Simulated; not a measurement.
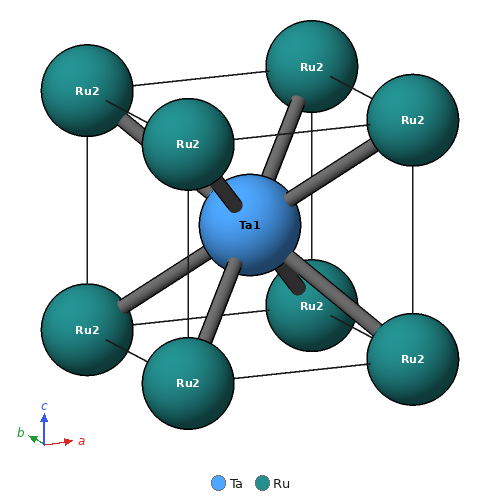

The system is TaRu (Pm-3m, No. 221; 2 atoms in the cell); the picture shows the reference structure. The energy is mapped over two homogeneous strains (x, y and z along the cube axes). First axis: engineering shear strain xz. Second axis: engineering shear strain yz. Nothing is relaxed (symmetry fixes all fractional coordinates). The grid has 9 × 9 points; 15 points were computed and 66 follow by symmetry. Points are written as (first, second). All energies are given in meV/atom relative to the lowest grid point. These are results of DFT PBE, scalar-relativistic, plane waves, PAW, not measurements. Settings: cutoff 420 eV, k-mesh 14×14×14, gaussian smearing 0.15 eV, no spin polarisation.

Its coordinates:

```
CELL_PARAMETERS angstrom
3.17367 0.00000 0.00000
0.00000 3.17367 0.00000
0.00000 0.00000 3.17367
ATOMIC_POSITIONS crystal
Ta 0.50000 0.50000 0.50000
Ru 0.00000 0.00000 0.00000
```

Range: engineering shear strain xz from −22.0 to 22.0 %; engineering shear strain yz from −22.0 to 22.0 %.

> What will the energy surface look like?

The lowest grid point is at (0.0 %, 0.0 %). It is the only kind of minimum in the scanned range. The highest grid point, (−22.0 %, −22.0 %), lies 516 meV/atom above the lowest. Round the minimum the contours are nearly round: the two directions are equally stiff and uncoupled.

```tsv
second ↓, first →	−22.0	−16.5	−11.0	−5.5	0.0	5.5	11.0	16.5	22.0
22.0	516	381	288	233	214	233	288	381	516
16.5	381	262	179	131	114	131	179	262	381
11.0	288	179	106	63	49	63	106	179	288
5.5	233	131	63	25	12	25	63	131	233
0.0	214	114	49	12	0	12	49	114	214
−5.5	233	131	63	25	12	25	63	131	233
−11.0	288	179	106	63	49	63	106	179	288
−16.5	381	262	179	131	114	131	179	262	381
−22.0	516	381	288	233	214	233	288	381	516
```

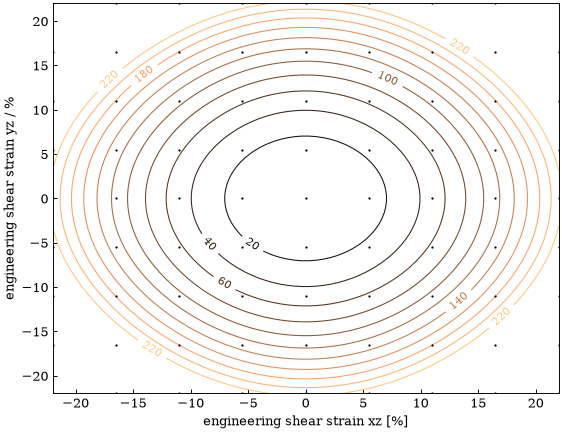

Drawn: contour lines labelled in meV/atom (none above 220), dots at the grid points. Between grid points the surface is interpolated.

Time for the 15 points that were run: 5 min on 1 thread of Arm Neoverse V2, on a shared host.
